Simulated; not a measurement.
Crystal: InSb, the input geometry of an electronic-structure calculation (not necessarily at equilibrium).

```yaml
crystal:
  lattice:
    - [3.04146, 0.00000, 0.00000]
    - [0.00000, 6.14685, 0.00000]
    - [0.00000, 0.00000, 3.13942]
  atoms:
    - { symbol: In, position: [0.00000, 0.00000, 0.99752] }
    - { symbol: Sb, position: [0.00000, 0.50000, 0.25248] }
```

What does its first Brillouin zone look like, and which path through it is standard?

Answer. It has a primitive orthorhombic lattice (oP; extended symbol oP1). The zone is a parallelepiped in its combinatorial type: 6 faces (6 with 4 edges), 12 edges, 8 vertices. Path: Γ–X–S–Y–Γ–Z–U–R–T–Z | X–U | Y–T | S–R.

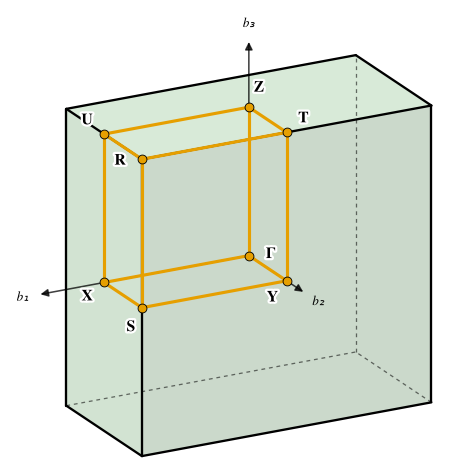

Labels and path follow the convention of Hinuma et al. (2017), as computed by seekpath; the arrows show the directions of the reciprocal primitive vectors b₁, b₂, b₃, in which coordinates are given; lengths include the factor 2π.

```csv
point,k₁,k₂,k₃,length of k (1/Å)
Γ,0,0,0,0.000
X,1/2,0,0,1.033
Z,0,0,1/2,1.001
U,1/2,0,1/2,1.438
Y,0,1/2,0,0.511
S,1/2,1/2,0,1.152
T,0,1/2,1/2,1.124
R,1/2,1/2,1/2,1.526
```

Timing: the r2SCAN single point behind this (2 atoms in its input) was stopped at its time limit after 61 s of wall time on one thread (processor not recorded). The program was a development build.
